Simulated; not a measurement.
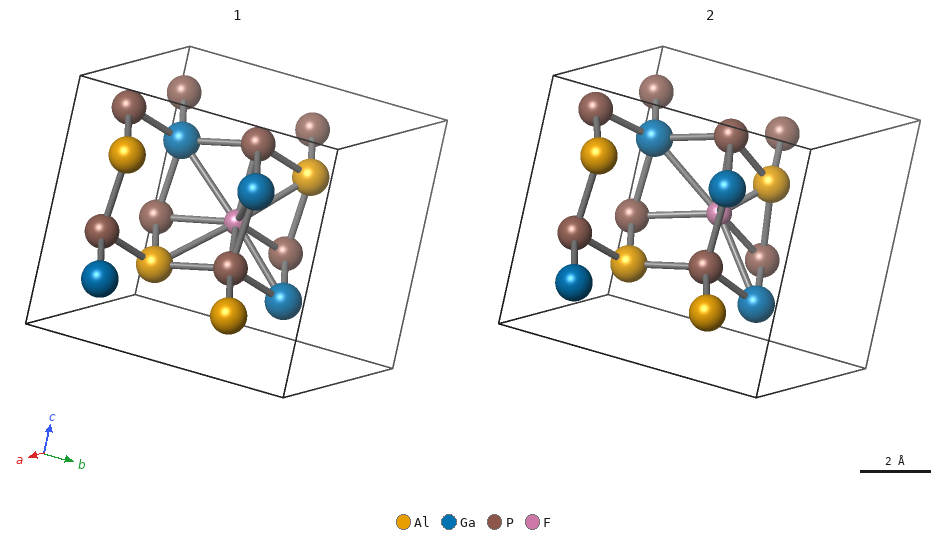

Two geometries of a defect cell of composition Al4Ga4P8F (cell charge −1), drawn at one scale. One is the start of a relaxation, the other its converged end. Style: ball-and-stick. Shown: the cell of the calculation (origin shifted), slightly off an axis.

Theory: DFT PBE, scalar-relativistic, plane waves, PAW. Set-up: plane-wave cutoff 420 eV; k-point mesh 3 × 3 × 3; occupations gaussian; smearing width 0.02 eV; no spin polarisation; atoms relaxed in a fixed cell; force threshold 0.02 eV/Å; at most 60 steps.

### Which one is relaxed?

Structure 2 is the relaxed one. Case: F interstitial, charge -1, atoms relaxed. After 10 accepted moves (11 points after the start) the energy has fallen by 0.531 eV per cell of the calculation. Largest force component: 1 eV/Å at the start, 0.0033 eV/Å at the end. 1 step only repeated the SCF at the same geometry. The F atom moves most: 0.46 Å along [−1 1 2]. Largest moves by element: F 0.46 Å, Al 0.44 Å, P 0.27 Å, Ga 0.11 Å. The cell stays as it was. Some distances before and after: Al–F 2.719 → 1.842 Å, Al–F 2.791 → 3.180 Å, F–P 2.290 → 2.623 Å, F–Ga 2.647 → 2.848 Å. Among the angles between lasting bonds that change: P–Al–P 109.8° → 136.8°, P–Al–P 109.8° → 96.3°, P–Al–P 109.8° → 97.6°.

Limits of the set-up: the periodic images lie only 7.8 Å apart, so the values are limited by the cell's size; the cell is charged, on a uniform background, and energies carry no finite-size correction.

A run of the PBE relaxation behind this (17 atoms in its input) took 2.9 min of wall time on 4 threads of Arm Neoverse V1, with a peak memory of 1 GiB. Launch command: `dft run input.yaml --threads 4 --pin off --max-ram 8192MiB --backend cpu --events-out ev --progress --plain --runs-dir out`. The host was shared, so the time is rough. The program was a development build.
